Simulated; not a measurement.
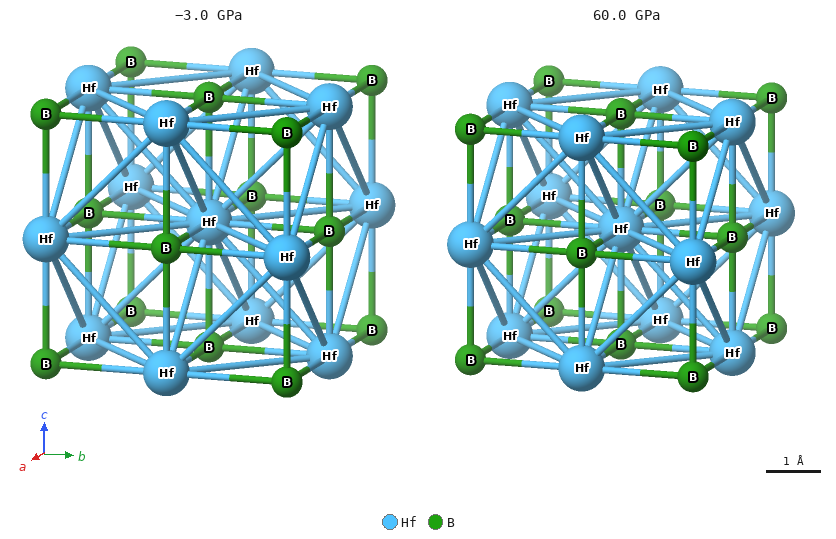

Crystalline HfB (set up in Fm-3m), relaxed (cell and atoms) at several target pressures. The picture shows the first and the last member. A ball-and-stick model of the conventional cell (4 times the calculation's cell), seen slightly off an axis. Lengths and directions refer to the drawn axes.

Computed with an electronic-structure code: DFT PBEsol, scalar-relativistic, plane waves, PAW. (plane-wave cutoff 420 eV; k-point mesh 16 × 16 × 16; occupations gaussian; smearing width 0.1 eV; no spin polarisation; cell and atoms relaxed; force threshold 0.008 eV/Å)

```
pressure (GPa)  volume (Å³/atom)  a (Å)
          −3.0            13.957  4.815
           0.0            13.720  4.788
           3.0                 ?      ?
           8.0            13.163  4.722
          15.0            12.754  4.673
          30.0            12.039  4.584
          60.0            11.003  4.448
```

### One row is withheld. What does the calculation give there?

Murnaghan's form V = V₀(1 + B′P/B₀)^(−1/B′), with V₀ = 13.720 Å³ from the row at zero pressure, fits the other rows with B₀ = 181 GPa and B′ = 3.49 (largest miss 0.005 Å³). At 3.0 GPa it gives 13.720 × (1 + 3.49 × 3.0/181)^(−1/3.49) = 13.501 Å³ per atom. The calculation gives 13.497 Å³/atom (a = 4.762 Å). The estimate is 0.004 Å³/atom too high. From the first member to the last: Hf–Hf 3.405 → 3.145 Å, B–Hf 2.408 → 2.224 Å.

The whole series:

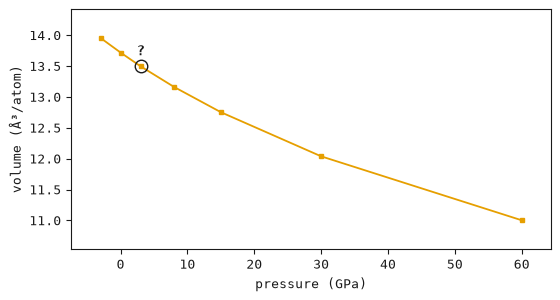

Whether another phase lies lower wasn't checked.

Cost: 7 of the runs behind this (inputs of 2 atoms) took 7.2 to 16 s of wall time each (median 15 s), on 1 to 2 threads of Arm Neoverse V1 or Arm Neoverse V2. Of these: PBEsol cell relaxation, 7.2 s on 2 threads. Launch command of the longest: `dft run input.yaml --threads 1 --pin off --max-ram 2560MiB --backend cpu --events-out ev --progress --plain --runs-dir out`. The hosts were shared, and the program was a development build.
